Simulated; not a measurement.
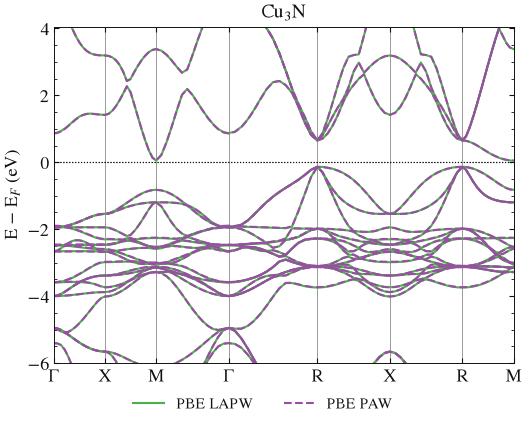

Band structures of Cu3N, space group Pm-3m, 4 atoms in the cell, by two methods on the same cell. Each is counted from its own Fermi level.

What changes from one method to the other?

Answer. PBE LAPW gives a gap of 0.18 eV along the path and PBE PAW gives a gap of 0.19 eV along the path. Over the top 3 filled bands the two differ by 0.00 eV on average.

Settings. PBE LAPW: DFT, PBE, all-electron LAPW, scalar-relativistic, no spin polarisation, 10×10×10 k mesh, Fermi-Dirac smearing of 0.08 eV. PBE PAW: DFT, PBE, PAW with the program's default frozen-core files, scalar-relativistic, no spin polarisation, 10×10×10 k mesh, 420 eV cutoff, Fermi-Dirac smearing of 0.08 eV.

Timing: of two timed runs behind this (inputs of 4 atoms), the shorter took 32 s of wall time and the longer 53 s, on one thread (processor not recorded). The program was a development build.
